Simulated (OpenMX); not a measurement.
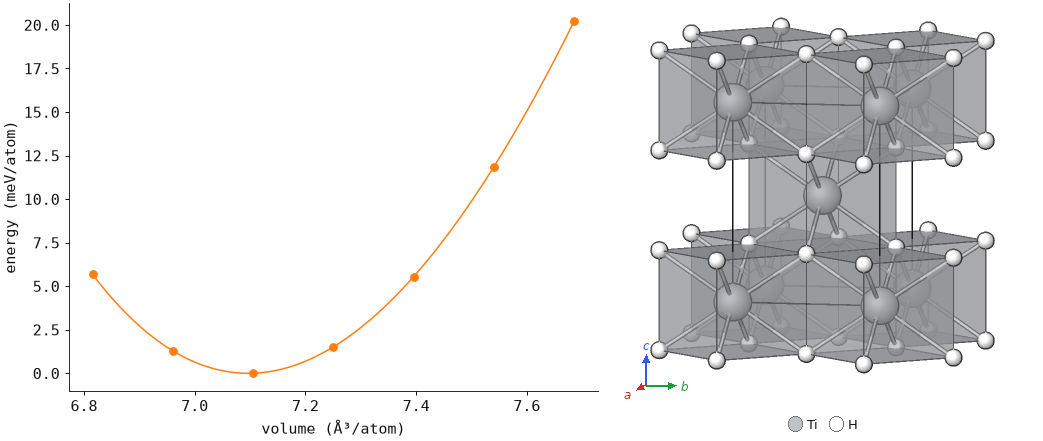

The plot gives the computed energy against volume for TiH₂, space group I4/mmm (No. 139). The conventional cell is drawn beside the plot.

Cell as given: a = 3.106 Å, b = 3.106 Å, c = 3.106 Å, α = 118.15°, β = 118.15°, γ = 93.24°; 3 atoms.

Method: DFT in numerical atomic orbitals with pseudopotentials, no spin polarisation; energies at scaled volumes of the given cell, shape and fractions fixed, counted from the fit's minimum, third-order Birch-Murnaghan fit (OpenMX 3.8.5). Level: PBE.

- k mesh: 13×13×13
- occupations: Fermi–Dirac
- smearing width: 0.05 eV
- potentials: OpenMX 2013 PBE set
- program settings: basis standard, basis files Ti Ti7.0-s3p2d1, basis files H H6.0-s2p1, grid cutoff 4761.99 eV, grid points 28-28-25

How stiff is the solid, and where is its volume at rest?

Answer. A third-order Birch–Murnaghan fit gives V0 = 7.10 Å³/atom, B0 = 152 GPa and B′ = 4.1.

Note: one d function on a transition metal; shape and atomic fractions are frozen while scaling, which makes layered, chain and framework solids too stiff.

The computed values:

```tsv
volume (Å³/atom)	energy (meV/atom)
6.8155	5.69
6.9605	1.29
7.1055	0.00
7.2505	1.52
7.3955	5.55
7.5405	11.84
7.6856	20.22
```

Cost: 7 of the runs behind this (PBE single point; inputs of 3 atoms) took 62 to 75 s of wall time each (median 66 s), on one thread of Arm Neoverse V2. Launch command: `openmx TiH2.dat -nt 1 > TiH2.std`. The hosts were shared, so the times are rough.
